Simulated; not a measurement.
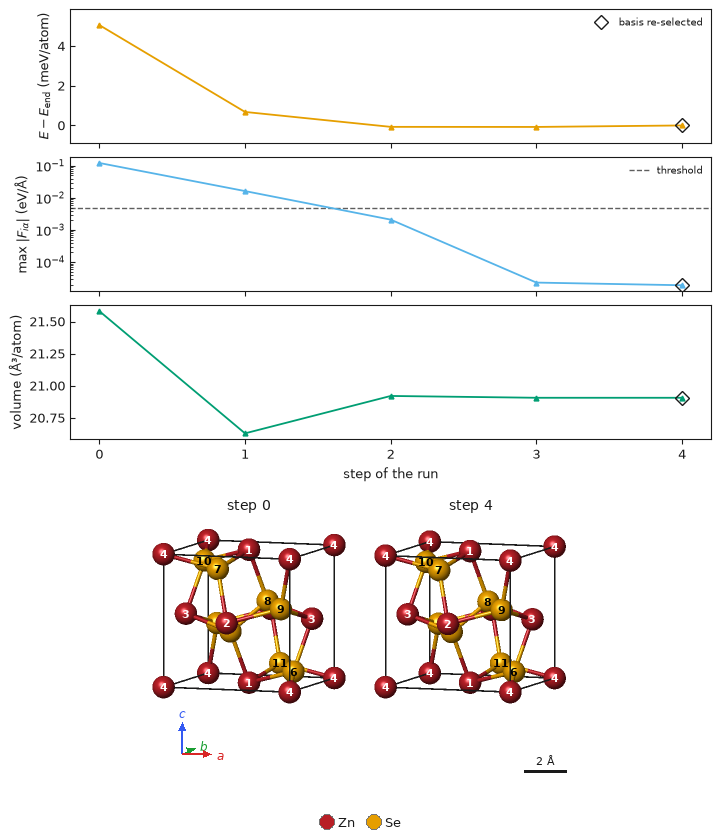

First and last geometry of a relaxation of a crystal of ZnSe$_{2}$ (set up in Pa-3), with the history of the run. A ball-and-stick model of the cell of the calculation, seen slightly off an axis.

All numbers below come from DFT r2SCAN, scalar-relativistic, plane waves, PAW. Set-up: plane-wave cutoff 500 eV; k-point mesh 4 × 4 × 4; occupations gaussian; smearing width 0.02 eV; no spin polarisation; cell and atoms relaxed; force threshold 0.005 eV/Å; at most 80 steps.

**What do the curves and the structures tell?**

It converged. The energy falls by 5.1 meV per atom in 3 accepted moves (4 points after the start). Largest force component: 0.12 eV/Å at the start, under 0.0001 eV/Å at the end. Pressure: −2.25 GPa at the start and −0.01 GPa at the end. The SCF was repeated once at an unchanged geometry on a basis and grid sized afresh for the cell, which shifted the energy by 0.1 meV per atom at most. No atom moves by more than 0.005 Å relative to the cell. The drawn cell changes as follows: a = b = c 6.374 → 6.307 Å (−1.1 %); the volume changes by −3.1 %. Near-neighbour distances that change, for instance: Se–Se 2.396 → 2.366 Å, Se–Zn 2.680 → 2.653 Å. The space group stays Pa-3 (No. 205).

```
step  E − E(0), meV/atom  largest force component, eV/Å  pressure, GPa  volume, Å³/atom                      note
   0                0.00                         0.1228          -2.25           21.581                          
   1               -4.38                         0.0164           0.88           20.629                          
   2               -5.13                         0.0021          -0.05           20.921                          
   3               -5.14                         0.0000           0.00           20.907                          
   4               -5.06                         0.0000          -0.01           20.907  same geometry, new basis
```

A run of the r2SCAN cell relaxation behind this (12 atoms in its input) took 1.7 min of wall time on 2 threads of Intel Xeon Platinum 8259CL (Skylake/Cascade Lake), with a peak memory of 1.3 GiB. The command was `dft run input.yaml --threads 2 --pin off --max-ram 5120MiB --backend cpu --events-out ev --progress --plain --runs-dir out`. The host was shared with other jobs. The program was a development build.
